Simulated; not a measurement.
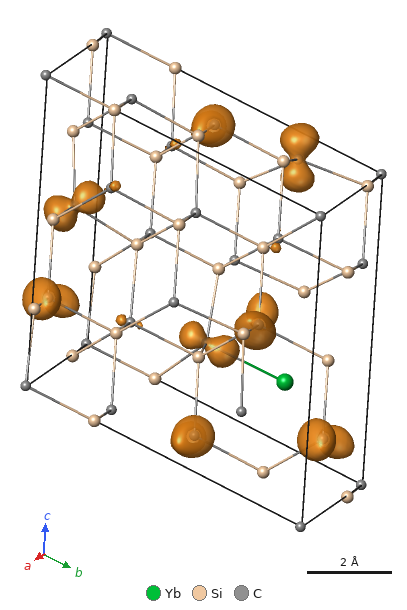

YbSi₁₅C₁₆ (cell with a defect). Isosurfaces of the spin density (up minus down) at +0.02 (orange) and −0.02 e/Å³ (purple), seen slightly off an axis. Sticks mark near contacts.

The SCF solution may not be the lowest one; Hubbard U of 6 eV on Yb f only; spin-polarised.

These are results of DFT PBE+U, scalar-relativistic, plane waves, PAW, not measurements.

The density is the valence pseudo-density of a PAW calculation; it isn't the true density close to the nuclei.

```
CELL_PARAMETERS angstrom
-4.37973 -4.37973 4.37973
4.37973 -4.37973 -4.37973
4.37973 4.37973 4.37973
ATOMIC_POSITIONS crystal
Yb 0.23536 0.75113 0.24998
Si 0.99573 0.74979 0.50716
Si 0.50077 0.49572 0.24999
Si 0.25284 0.49592 0.50059
Si 0.00229 0.49914 0.74548
Si 0.75135 0.74996 0.75129
Si 0.50131 0.74998 0.99551
Si 0.99591 0.00697 0.25001
Si 0.75130 0.25127 0.25001
Si 0.50707 0.25495 0.50399
Si 0.25006 0.24866 0.74871
Si 0.00223 0.24528 0.99938
Si 0.73862 0.49266 0.99287
Si 0.75575 0.00446 0.50447
Si 0.50683 0.00370 0.75453
Si 0.25309 0.00095 0.99606
C 0.25189 0.46904 0.24995
C 0.00009 0.49800 0.49528
C 0.50387 0.24789 0.25001
C 0.25206 0.24692 0.50190
C 0.00626 0.25223 0.75240
C 0.75507 0.50488 0.75311
C 0.49417 0.49748 0.99750
C 0.94535 0.74962 0.25004
C 0.74680 0.00245 0.24999
C 0.53385 0.03146 0.53124
C 0.25196 0.00177 0.74693
C 0.00015 0.99500 0.99810
C 0.75484 0.25274 0.00475
C 0.74662 0.74997 0.50249
C 0.50386 0.74984 0.74757
C 0.25265 0.75017 0.96875
```

### Where is the spin, and how is it ordered?

The largest spin moments sit on Yb: +1.0 μB in one cell of 32 atoms, with smaller moments on other sites: C (up to +0.26 μB): with much of the spin spread outside that site. The cell of the calculation (32 atoms) carries 2.0 μB of net spin moment. Only one sign reaches the isovalue.

The PBE+U relaxation behind this (32 atoms in its input) took 5.8 min of wall time on 8 threads of Arm Neoverse V2, with a peak memory of 1.6 GiB. The command was `dft run input.yaml --threads 8 --pin off --max-ram 16384MiB --backend cpu --events-out ev --progress --plain --runs-dir out`. The host was shared, and the program was a development build.
